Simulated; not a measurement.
**Geometry relaxation of TaN (part 2 of 2)**

The same run, continued: TaN (slab, 6 atoms in the cell); DFT r2SCAN, scalar-relativistic, plane waves, PAW, no spin polarisation; cutoff 500 eV, 10×10×1 k-mesh, Gaussian smearing of 0.1 eV. The structure derives from an entry of the Crystallography Open Database. The input holds or restrains some coordinates. It belongs to a series of runs on one base structure; here: clean slab, lower half held.

Geometry of the input (Å; fractional positions):
```
2.8846  0.0000  0.0000
0.0000  2.9362  0.0000
0.0000  0.0000  22.9332
N  0.0000  0.5000  0.3706
Ta 0.5000  0.0000  0.4076
N  0.0000  0.0000  0.4815
Ta 0.5000  0.5000  0.5185
N  0.0000  0.5000  0.5924
Ta 0.5000  0.0000  0.6294
```

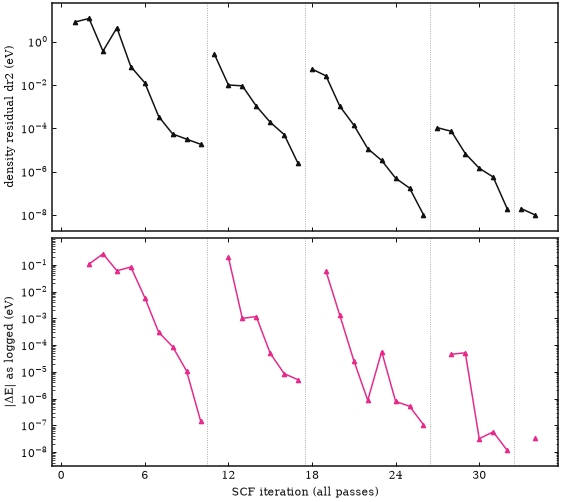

Convergence of the self-consistent field: density residual dr2 and size of the energy change against the SCF iteration. Dotted lines part the SCF passes that the log prints in full.

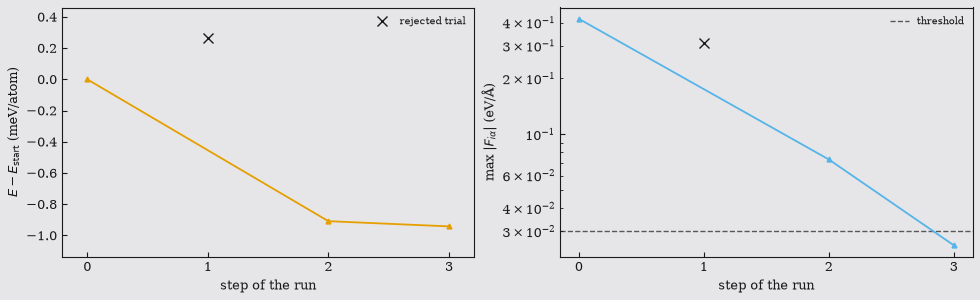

Progress of the restrained relaxation, step by step (the first geometry is step 0 here and step 1 in the log).

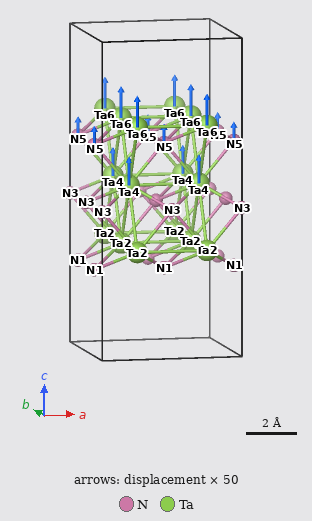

The starting structure with the displacements as blue arrows, magnified 50 times (ball-and-stick view of the 2 × 2 repeat of the cell, with the vacuum cut short, seen slightly off an axis). The atom that moves furthest is Ta6 (0.026 Å). By element the largest moves are Ta 0.026 Å, N 0.015 Å. The lattice vectors keep their values. Among the contacts that change: Ta2–Ta4 2.936 → 2.956 Å, Ta4–N5 2.226 → 2.220 Å. Over 3 geometry steps the energy falls by 0.9 meV per atom. Largest force component left free by the constraints: 0.42 eV/Å at the start, 0.025 eV/Å at the end. The line search rejected the trial step at point 1 (counted from 0) and went back. (Atoms are counted from 1 in the order of the input.)

```
WARN: The output density's exchange-correlation potential varies sharply where the density is thin. Do not read a vacuum level from v_tot or v_xc, or from such a field of the output density. On a cell that repeats whose density bears no net charge and no dipole along the vacuum's axis use v_es (v_loc + v_h of the components); under efield.dipole_correction with no amplitude use v_es + v_field, which holds any external_charges[].barrier, or the levels of the report's work_function block, which leave it out; under a non-zero efield.amplitude the vacuum is tilted and has no level; on a cell that repeats and bears such a dipole with no correction it is tilted too, and efield.dipole_correction with no amplitude gives each side of its ramp a level where efield: is served; in a cell that repeats whose density bears a net charge (total_charge, or a fill off its count) it is curved and has none; of a slab under crystal.periodic whose density bears no net charge use v_es, which has a level on each side, short of where the two are joined; of another it falls or rises all the way out and has none; of a slab beside external_charges read slab_vacuum_level instead, which it has where they leave it neutral. The grid or the basis barely resolves most such structure, and the values can differ between equally converged runs; as a rule a tighter scf.convergence.dr2_threshold does not remove it. Where the density itself ripples (under the LDA too) a higher basis.ecutwfc lessens it. The files hold the spikes' plane waves up to the density's cutoff. Files: v_tot_of_output_density and the like, and their columns of v_z.tsv (output.write_potential); v_xc_of_output_density and the like, and their columns of v_comp_z.tsv (output.write_potential_components). Measured: with its Gaussian average of σ = 0.25 Å subtracted twice, the exchange-correlation potential is over 0.1 eV at 3240 of the grid points where the equally averaged density (valence and model cores) is under 1e-3 e/Å³, and 0.402 eV at the most among them, at an averaged density of 3.2e-9 e/Å³. The input density's (outcome.potential() and, of a run that writes arrays, v_tot and v_xc) is over 0.1 eV, so measured, at 5 points of its own thin density, 0.117 eV at the most. See output.write_potential in the manual, Limitations
SCF converged after 2 iterations
Free energy (F): -30991.797417 eV
Harris-Foulkes:  -30991.797417 eV  (|F-HF|=3.66e-9)
Internal energy: -30991.786479 eV  (E = F + TS)
E sigma→0 (E₀):  -30991.791948 eV
Entropy (-TS):   -0.010938 eV (-1.823 meV/atom)
Fermi energy:    2.580023 eV
Dipole field:    D = 0.047918 V/Å  (p = 0.051436 e·Å, saw-weighted, corrected)
Work function:   Φ+ = 5.5275 eV   Φ− = 6.6264 eV
Levels:          The Fermi level and band energies are counted from a zero that moves with the ramp; work functions are not
--- Per-component energies (eV) ---
  E_band       = -1115.719144
  E_kinetic    = 1489.338215
  E_local      = -55837.042655  (includes V_loc(G=0)·N_el)
  E_nonlocal   = 177.543460
  E_hartree    = 27171.916940
  E_xc         = -791.206724
  E_vxc        = -917.768285  (∫ρ·V_xc dr)
  E_paw        = -25654.395897  (= ΣΔE_a)
  E_vpaw       = -419.006605  (= ΣTr[D̂ρ^β])
  E_aug_tail   = 0.000251  (compensation charges beyond the density's cutoff)
  E_vtau       = 47.903509  (kinetic-family band-sum trace: ∫τ·v_τ [+ j·A + Jᵃ·Aᵃ] dr)
  E_efield     = 0.001232  (sawtooth field / dipole correction)
  E_vefield    = -0.519395  (∫n·V_field dr)
  E_ewald      = 22454.416233
  E_core_change = -2.357535  (= ΣΔE_core)
  E_smearing   = -0.010938  (= −TS)
  E_closure    = -0.000000  (closes the sum)
  Σ components = -30991.797417   (vs F -30991.797417, Δ=0.00e0)
--- Forces (eV/Å), atoms counted from 1 ---
  atom   1  N      0.00000000     0.00000000     3.26299969
  atom   2  Ta     0.00000000    -0.00000000    -3.52147290
  atom   3  N      0.00000000     0.00000000     0.26235632
  atom   4  Ta     0.00000000     0.00000000     0.01107355
  atom   5  N      0.00000000    -0.00000000    -0.02530834
  atom   6  Ta     0.00000000     0.00000000     0.01034314
  max |Σ_I F_I| component: 8.54e-6 eV/Å
--- Band table (eV; the first three rows and the last of 36) ---
  k-point 0: bands = ["-67.7374", "-67.4046", "-67.3225", "-33.8425", "-33.4926", "-33.3583", "-33.2734", "-33.0612", "-33.0116", "-32.9985", "-32.7555", "-32.7123", "-15.3759", "-14.2839", "-12.2966", "-5.0402", "-3.4181", "-2.1222", "-1.5444", "-1.1186", "-1.0096", "-0.8319", "-0.7597", "-0.5199", "0.1823", "1.2850", "1.3835", "1.7540", "5.8672", "6.0907", "6.3341", "6.5518", "6.7146"]
  k-point 1: bands = ["-67.7334", "-67.4004", "-67.3192", "-33.8245", "-33.5026", "-33.4257", "-33.2659", "-33.0864", "-33.0440", "-33.0047", "-32.7785", "-32.7493", "-15.2438", "-14.1856", "-12.1748", "-4.9573", "-3.4774", "-2.1980", "-2.1482", "-1.3371", "-1.1258", "-0.7129", "-0.5988", "0.0954", "0.1444", "1.3077", "1.5463", "1.6500", "5.5234", "5.6502", "5.6818", "6.3200", "6.4942"]
  k-point 2: bands = ["-67.7227", "-67.3892", "-67.3105", "-33.7966", "-33.6130", "-33.5126", "-33.2464", "-33.2061", "-33.1038", "-32.9866", "-32.9315", "-32.7329", "-14.8889", "-13.9361", "-11.8551", "-4.7884", "-3.8542", "-3.0394", "-2.2368", "-1.7627", "-1.4340", "-0.3793", "-0.2223", "-0.0300", "0.9050", "1.0405", "1.7890", "2.1932", "4.8934", "4.9628", "5.1389", "5.8042", "5.9264"]
  k-point 35: bands = ["-67.6449", "-67.3092", "-67.2393", "-33.9780", "-33.9772", "-33.7542", "-33.7185", "-33.4756", "-33.3689", "-33.3685", "-33.1287", "-33.0533", "-14.0425", "-13.6441", "-11.4878", "-4.6114", "-4.3797", "-4.3210", "-4.0783", "-2.6723", "-2.5925", "-1.6116", "-0.9156", "0.8741", "1.5203", "2.5307", "4.1803", "4.1953", "6.6098", "6.6606", "6.9734", "7.3957", "8.5308"]
--- Relaxed structure (4 steps of the walk, 3 accepted, 0 SCFs on fresh bases) ---
  F+E_penalty+E_count = -30991.79741722 eV   max|allowed force component| = 2.527e-2 eV/Å
  atoms:
    - { symbol: N, position: [0.0, 0.4999999999999999, 0.3706422842] }
    - { symbol: Ta, position: [0.49999999999999994, 0.0, 0.40760163159999996] }
    - { symbol: N, position: [0.0, 0.0, 0.4815203263] }
    - { symbol: Ta, position: [0.49999999999999994, 0.4999999999999999, 0.5195017284405828] }
    - { symbol: N, position: [0.0, 0.4999999999999999, 0.5930704011455571] }
    - { symbol: Ta, position: [0.49999999999999994, 4.912553855226618e-19, 0.6304907473600996] }
```

**Trajectory as extended XYZ (Å, eV, eV/Å), 4 frames, from step=1 to step=4**
```
6
Lattice="2.8846 0.0000 0.0000 0.0000 2.9362 0.0000 0.0000 0.0000 22.9332" Properties=species:S:1:pos:R:3:forces:R:3 step=1 energy=-30991.79177
N     0.0000    1.4681    8.5000    0.0000   0.0000   3.2545
Ta    1.4423    0.0000    9.3476    0.0000   0.0000  -3.7382
N     0.0000    0.0000   11.0428    0.0000   0.0000   0.0501
Ta    1.4423    1.4681   11.8904    0.0000   0.0000   0.4192
N     0.0000    1.4681   13.5856    0.0000   0.0000  -0.0947
Ta    1.4423    0.0000   14.4332    0.0000   0.0000   0.1076
6
Lattice="2.8846 0.0000 0.0000 0.0000 2.9362 0.0000 0.0000 0.0000 22.9332" Properties=species:S:1:pos:R:3:forces:R:3 step=2 energy=-30991.79017 accepted=F
N     0.0000    1.4681    8.5000    0.0000   0.0000   3.2698
Ta    1.4423    0.0000    9.3476    0.0000   0.0000  -3.2822
N     0.0000    0.0000   11.0428    0.0000   0.0000   0.5096
Ta    1.4423    1.4681   11.9396    0.0000   0.0000  -0.3101
N     0.0000    1.4681   13.6334    0.0000   0.0000  -0.0987
Ta    1.4423    0.0000   14.4935    0.0000   0.0000  -0.0863
6
Lattice="2.8846 0.0000 0.0000 0.0000 2.9362 0.0000 0.0000 0.0000 22.9332" Properties=species:S:1:pos:R:3:forces:R:3 step=3 energy=-30991.79722
N     0.0000    1.4681    8.5000    0.0000   0.0000   3.2631
Ta    1.4423    0.0000    9.3476    0.0000   0.0000  -3.5200
N     0.0000    0.0000   11.0428    0.0000   0.0000   0.2665
Ta    1.4423    1.4681   11.9137    0.0000   0.0000   0.0399
N     0.0000    1.4681   13.6052    0.0000   0.0000  -0.0733
Ta    1.4423    0.0000   14.4599    0.0000   0.0000   0.0236
6
Lattice="2.8846 0.0000 0.0000 0.0000 2.9362 0.0000 0.0000 0.0000 22.9332" Properties=species:S:1:pos:R:3:forces:R:3 step=4 energy=-30991.79742
N     0.0000    1.4681    8.5000    0.0000   0.0000   3.2630
Ta    1.4423    0.0000    9.3476    0.0000   0.0000  -3.5215
N     0.0000    0.0000   11.0428    0.0000   0.0000   0.2624
Ta    1.4423    1.4681   11.9138    0.0000   0.0000   0.0111
N     0.0000    1.4681   13.6010    0.0000   0.0000  -0.0253
Ta    1.4423    0.0000   14.4591    0.0000   0.0000   0.0103
```

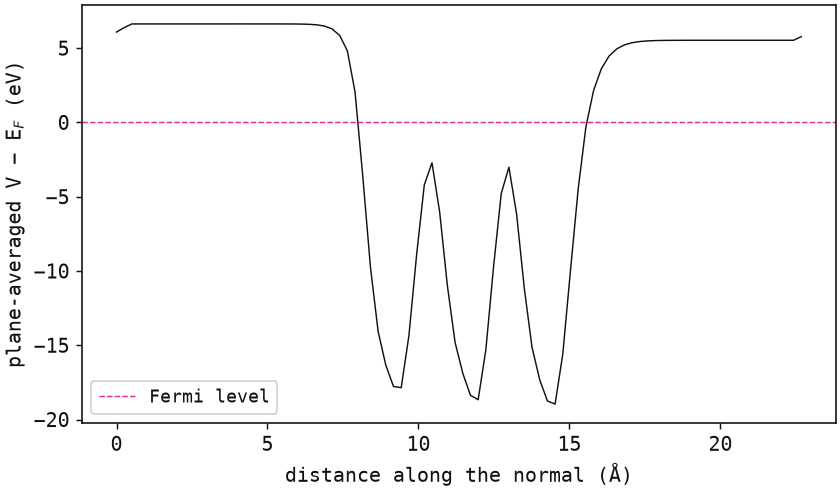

Plane average of the electrostatic potential energy of an electron across the cell, from the Fermi level. The vacuum level lies 5.53 eV above the Fermi level on the upper side and 6.63 eV on the lower.

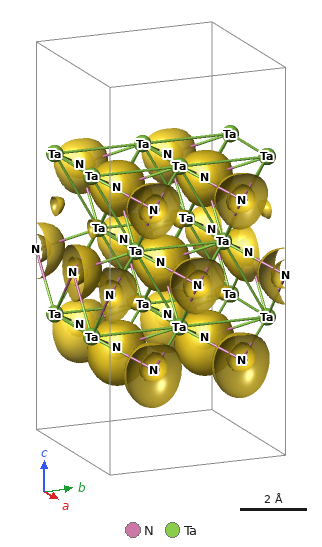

Isosurface of the ELF at 0.7 (yellow), seen slightly off an axis. Core shells and regions of very low density are left out. Sticks mark near contacts. Along the contacts the grid gives the following. Ta–N (2.22 Å): the ELF is about 0.20 at the midpoint (a polar contact without a shared pair, in a metal). Ta–Ta (2.88 Å): the ELF is about 0.20 at the midpoint; no localised pair between them. The fields are those of the smooth PAW valence density.

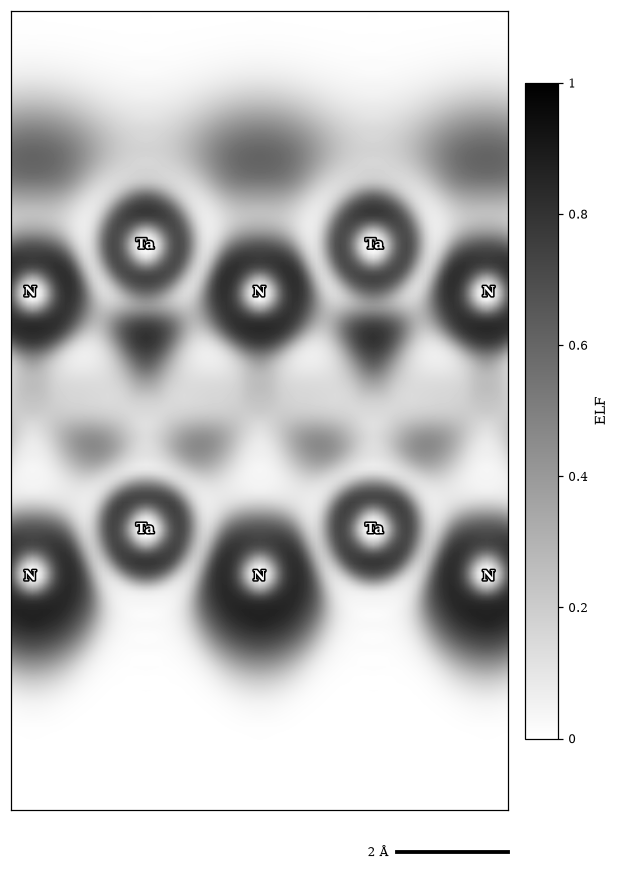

ELF on the (110) plane of the calculation cell, a cut from vacuum to vacuum. Atoms in the plane: N and Ta. Ta–N (2.23 Å): the ELF is about 0.25 at the midpoint; no shared pair; the contact is polar. The strong features right at Ta lie inside the PAW spheres (semicore, d or f shells) and say nothing about bonding.

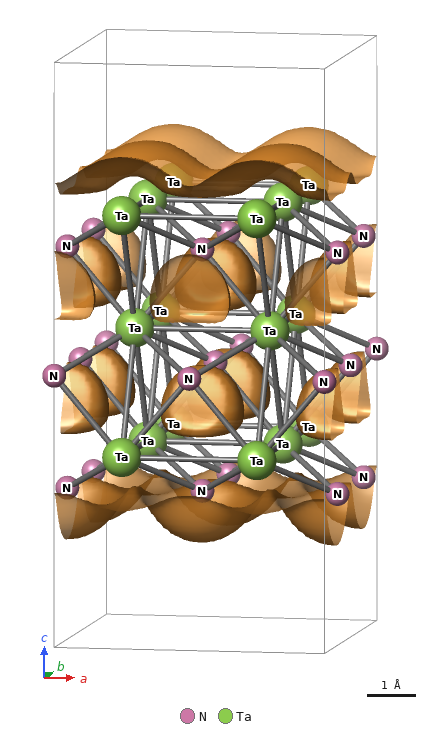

Isosurface of the valence charge density (pseudo) at 0.2 e/Å³ (orange), seen slightly off an axis. Sticks mark near contacts. At this value the density is joined into sheets; it holds about 95 % of the electrons treated as valence (semicore included). On the grid the lowest density along these lines, outside the cores, is 0.54 e/Å³ (Ta–N, 2.22 Å), 0.28 e/Å³ (Ta–Ta, 2.88 Å) and 0.29 e/Å³ (Ta–Ta, 2.94 Å).

**Summary**

```tsv
quantity	value
outcome	converged under the restraints of the input
electrons treated	54
free energy	−30991.7974 eV
work function, top face	5.53 eV
work function, bottom face	6.63 eV
Fermi energy	2.580 eV
gap on the k-point mesh	none (metallic)
final volume	194.24 Å³
work function (upper face)	5.53 eV
largest force (length of the vector) at the end, held atoms and coordinates included	3.521 eV/Å
wall time	45 s (CPU time 2.9 min)
peak memory	1.1 GiB
```

Warnings of the run: the exchange-correlation potential is rough where the density is thin. Spin–orbit coupling is left out, which matters for Ta.
